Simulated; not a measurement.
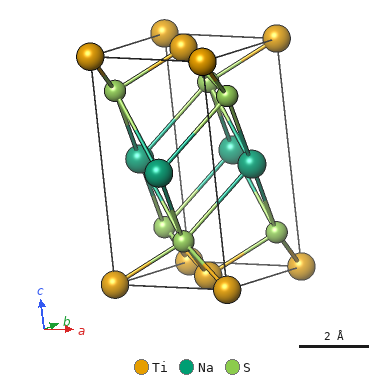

The structure above is drawn in ball-and-stick style and viewed slightly off an axis. The frame is the cell (the run's own, in a reduced setting); atoms at its boundary are shown with their periodic copies.

```xyz
8
Lattice="-1.7586 -3.0461 0.0000 5.2759 -3.0461 0.0000 -1.7586 1.0154 6.9555" Properties=species:S:1:pos:R:3 pbc="T T T"
Ti    0.0000    0.0000    0.0000
Ti    1.7586   -3.0461    0.0000
Na   -1.7586   -1.0154    3.4777
Na    0.0000   -4.0614    3.4777
S    -1.7586   -3.0461    5.7174
S     1.7586   -3.0461    5.7174
S     0.0000   -2.0307    1.2381
S     1.7586   -5.0768    1.2381
```

The calculation used an electronic-structure code, DFT, PAW plane waves, r2SCAN+U, with a plane-wave cutoff of 500 eV, k-points about 0.36 Å⁻¹ apart, Fermi-Dirac smearing of 0.1 eV, U_eff = 1.18 eV on Ti d, collinear spins.

Which magnetic order comes out?

Answer. In the lowest state found: ferromagnetic (within this cell). Site moments: 2 Ti +0.7 μB. The net spin moment of the whole cell is 2.0 μB, including what lies between the atoms and on sites without an arrow.

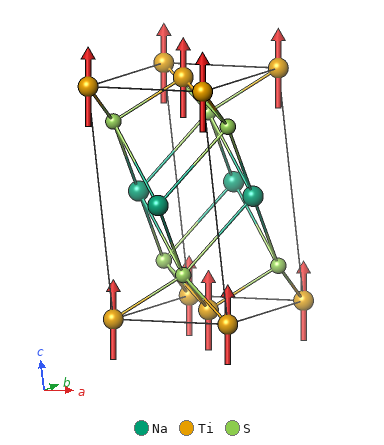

Arrows are the site magnetic moments above 0.25 μB (those induced on non-metal atoms are left out); longer means larger, and red and blue are up and down (without spin-orbit coupling the axis itself is arbitrary).

Note that this is a structure as deposited in the Crystallography Open Database, scaled to 104.2 % of the listed volume, and that it hasn't been relaxed. A calculation with the program used it as input.

At this level of theory the cell isn't at rest (compressed, at 10 GPa and force components up to 2.9 eV/Å), so its distances can differ from those at equilibrium, the more so the softer the solid, and its magnetic state may change on relaxation.

The run behind this (8 atoms in its input) took 4 min on one thread (processor not recorded). The program was a development build.
